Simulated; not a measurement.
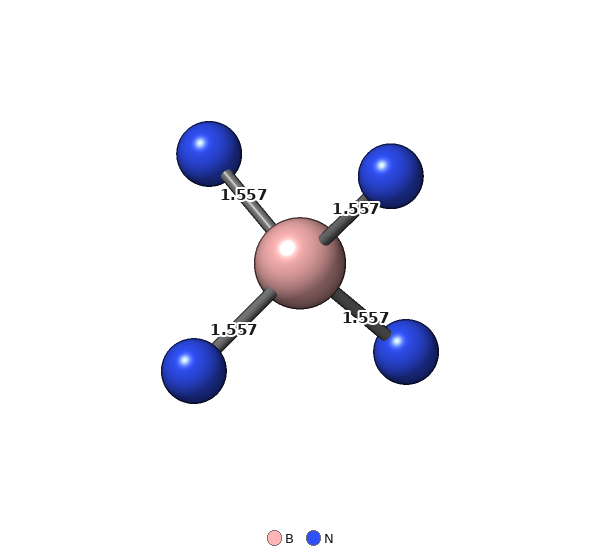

The surroundings of site B1 (at 0.000, 0.000, 0.000) in BN (F-43m), with bond lengths in Å.

The cell is taken from coordinates from a relaxation with DFT, HSE06, plane waves, PAW.

```
B N
1.0
     3.59622    0.00000    0.00000
     0.00000    3.59622    0.00000
     0.00000    0.00000    3.59622
B N
4 4
Cartesian
  0.0000 0.0000 0.0000
  0.0000 1.7981 1.7981
  1.7981 0.0000 1.7981
  1.7981 1.7981 0.0000
  0.8991 0.8991 2.6972
  0.8991 2.6972 0.8991
  2.6972 0.8991 0.8991
  2.6972 2.6972 2.6972
```

Bond valence s = exp((R0 − d)/b), R0 fitted to published crystal structures with b = 0.37 Å; R0 in Å: B3+–N 1.483.

### Calculate the bond-valence sum of B1 from the bonds drawn.

4 × 0.819 = 3.27 v.u., against a formal valence of 3: overbonded (bonds short for this ion) by 0.27.

### And over the whole structure?

```tsv
site	x, y, z	formal valence	bond-valence sum	difference
B1	0.000, 0.000, 0.000	+3	3.50	0.50
N1	0.250, 0.250, 0.750	−3	3.50	0.50
```

These sums include all anions within 5 Å. The global instability index (root mean square of the differences over all atoms) is 0.50 v.u.: above 0.2, which by the usual rule of thumb marks a strained structure, or a parameter that doesn't suit the bond.

The HSE06 relaxation behind this (2 atoms in its input) took 64 s on 2 threads of Arm Neoverse N1. Command: `dft run input.yaml --threads 2 --pin off --max-ram 2211MiB --backend cpu --events-out ev --progress --plain --runs-dir out`. The host was shared with other jobs. The program was a development build.
